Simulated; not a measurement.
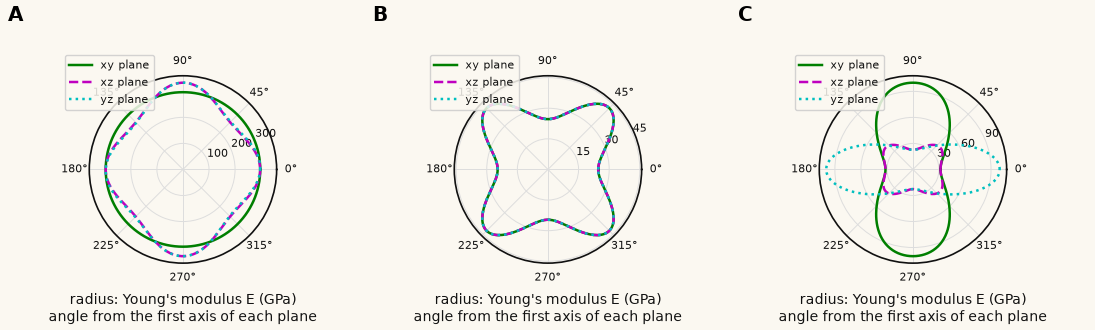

Each panel shows the Young's modulus as a function of direction in the xy, xz and yz planes for one of these solids: AlGaN₂, P3m1 (No. 156), 11.2 Å³/atom, ions relaxed; CdSe, F-43m (No. 216), 29.7 Å³/atom, ions relaxed; ZnF₂, Pnma (No. 62), 13.3 Å³/atom, ions relaxed.

Method: elastic stress-strain coefficients at zero temperature from small strains of the given cell, Voigt order xx yy zz yz xz xy, Cartesian axes of the cell vectors; plane waves with PAW datasets, Γ-centred k mesh. Level: PBE, no spin polarisation.

> Which panel belongs to which solid?

A is AlGaN₂ (E along x, y, z: 297, 297, 333 GPa); B is CdSe (E along x, y, z: 24.6, 24.6, 24.6 GPa); C is ZnF₂ (E along x, y, z: 31.7, 100, 22.7 GPa).

For CdSe, limits of the calculation: a crossing between the sampled k points may be missed.

Timing: 3 timed runs behind this (PBE elastic-constant; inputs of 2 to 12 atoms) needed 4.9 to 5.9 min of wall time each, on 1 to 4 threads of various AMD EPYC and Intel Xeon processors. The hosts were shared with other jobs. The program was a development build.
